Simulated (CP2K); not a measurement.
```xyz
2
Lattice="-2.1630 -1.2488 -3.5322 -2.1630 -3.7465 0.0000 -4.3261 0.0000 0.0000" Properties=species:S:1:pos:R:3 pbc="T T T"
Sb   -2.1302   -1.2030   -0.9013
Ga   -6.4692   -3.7412   -0.0291
```

Space group P1; changed on purpose from its base cell (atoms moved at random by about 0.05 A; method = GPW); not relaxed (largest force 0.4 eV/Å); computed pressure about 3 GPa in this cell.

Method: Kohn-Sham DFT of a periodic cell, PBE, GTH-PBE with UZH-TZVP basis (CP2K 2026.2).

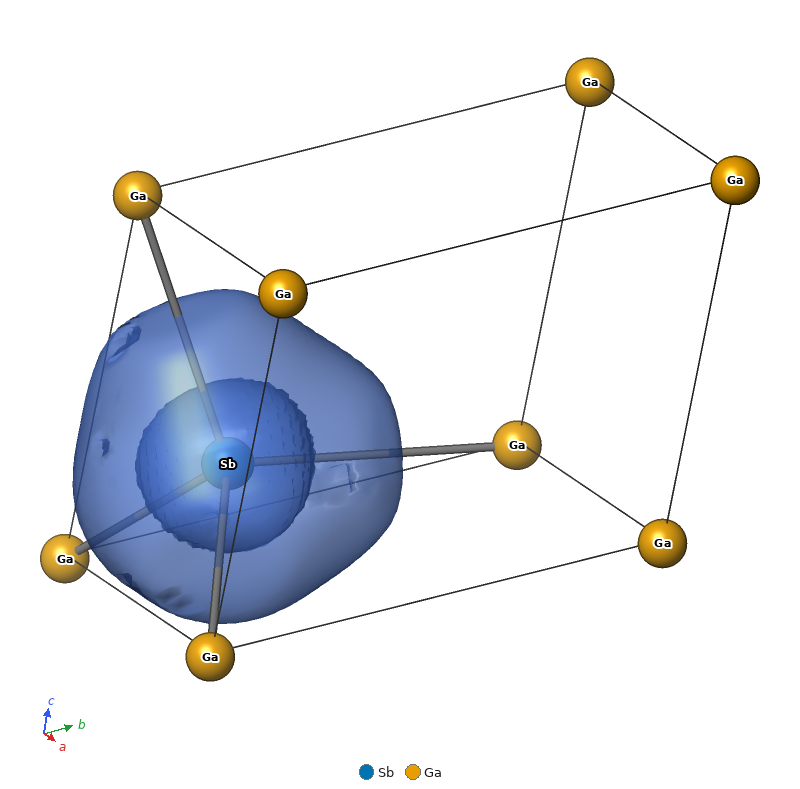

GaSb. Isosurface of the electron localisation function at 0.65 (blue), seen slightly off an axis. Only the valence region is drawn (cores and ρ < 0.01 e/Å³ removed). Sticks mark near contacts.

What do the ELF domains correspond to?

Answer. The surface consists of one region wrapped around Sb (its valence shell), counted in one cell of 2 atoms. Any copies at cell faces, edges or corners count once. Along the contacts the grid gives the following. Ga–Sb (2.62 Å): the ELF peaks at about 0.90 between the atoms: localised, covalent bonding. Ga–Sb (2.66 Å): the ELF peaks at about 0.90 between the atoms: a shared electron pair.

The PBE single point behind this (2 atoms in its input) needed 56 s on one thread of Arm Neoverse V1. Command: `OMP_NUM_THREADS=1 cp2k.psmp -i gasb_scf.inp -o gasb_scf.out`. The host was shared, so the time is rough.
